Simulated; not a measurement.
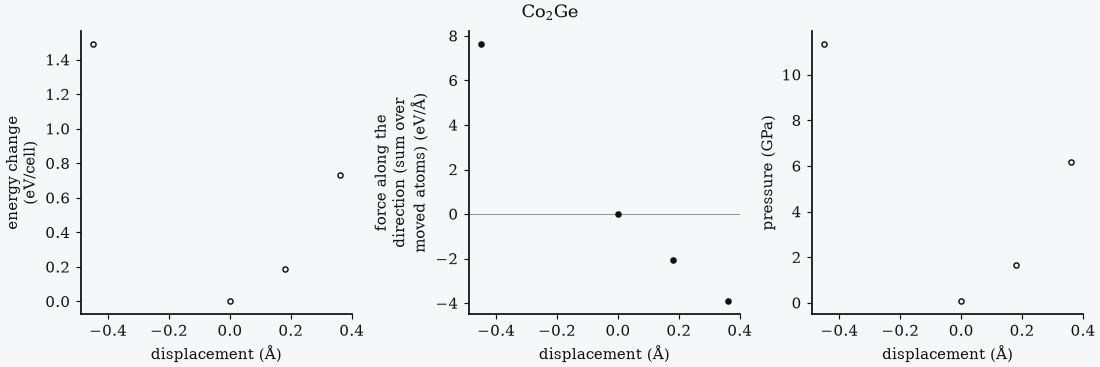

The picture above shows the energy change, force along the direction (sum over moved atoms) and pressure against displacement for Co₂Ge, space group P6_3/mmc (No. 194).

Structure:
```yaml
crystal:
  lattice:
    - [3.94742, 0.00000, 0.00000]
    - [-1.97371, 3.41856, 0.00000]
    - [0.00000, 0.00000, 4.93151]
  atoms:
    - { symbol: Co, position: [0.66667, 0.33333, 0.25000] }
    - { symbol: Co, position: [0.00000, 0.00000, 0.50000] }
    - { symbol: Co, position: [0.00000, 0.00000, 0.00000] }
    - { symbol: Co, position: [0.33333, 0.66667, 0.75000] }
    - { symbol: Ge, position: [0.33333, 0.66667, 0.25000] }
    - { symbol: Ge, position: [0.66667, 0.33333, 0.75000] }
```

How it was computed, with an electronic-structure code: one atom of a crystal moved along a line, all else fixed, by plane-wave density functional theory with PAW datasets, free energies less that of the undisturbed cell, pressure positive in compression; scalar-relativistic. Level: PBEsol, no spin polarisation.

wave cutoff 420 eV; k mesh 12×12×10; occupations Gaussian; smearing width 0.15 eV; k shift (0, 0, 0) (mesh steps); start relaxed; moved atom 1; direction (−0.7617, −0.4398, 0.4758) (Cartesian unit vector).

The point at displacement −0.27 Å is left out of the plot. What does the calculation give there?

| displacement (Å) | energy change (eV/cell) | force along the direction (sum over moved atoms) (eV/Å) | pressure (GPa) |
| --- | --- | --- | --- |
| −0.27 | 0.49 | 3.8 | 4.0 |

Limits of the calculation: no spin polarisation, a magnetic state may lie lower.

Time and hardware: 5 of the runs behind this (PBEsol single point; inputs of 6 atoms) needed 11 to 69 s of wall time each (median 68 s), on one thread of Intel Xeon 6975P-C (Granite Rapids). Launch command: `dft run input.yaml --threads 1 --pin off --max-ram 2560MiB --backend cpu --events-out ev --progress --plain --runs-dir out`. The hosts were shared, and the program was a development build.
